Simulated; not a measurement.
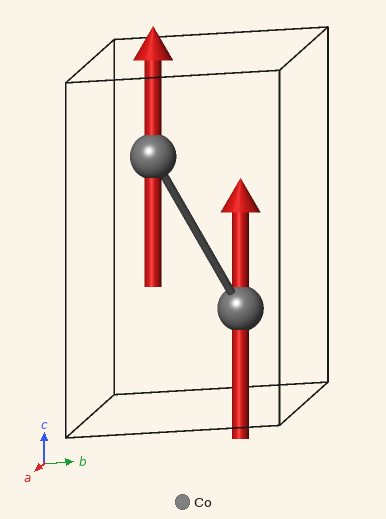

Shown here is a ball-and-stick view of the crystal, taken slightly off an axis. The wireframe shows the cell (the run's own, in a reduced setting). Arrows are the site magnetic moments above 0.25 μB; longer means larger, and red and blue are up and down (without spin-orbit coupling the axis itself is arbitrary).

This is the state reached for Co. Theory: DFT PBEsol, scalar-relativistic, plane waves, PAW. Numerical settings: plane-wave cutoff 420 eV, k-points about 0.13 Å⁻¹ apart, Gaussian smearing of 0.15 eV, collinear spins.

> Classify the order and state the moments.

Ferromagnetic (within this cell). Site moments: 2 Co +1.7 μB. The net spin moment of the whole cell is 3.3 μB.

The model was built from a structure listed in the Materials Project. The cell was then strained or its atoms displaced on purpose. It was run through an electronic-structure code as a DFT input.

At this level of theory the cell isn't at rest (stretched, at -13 GPa), so its distances can differ from those at equilibrium, the more so the softer the solid, and its magnetic state may change on relaxation.

The PBEsol single point behind this (2 atoms in its input) took 2.6 min of wall time on one thread of Intel Xeon at 2.7 GHz, with a peak memory of 1.5 GiB. The command was `dft run input.yaml --threads 1 --pin off --max-ram 2560MiB --backend cpu --events-out ev --progress --plain --runs-dir out`. The host was shared, and the program was a development build.
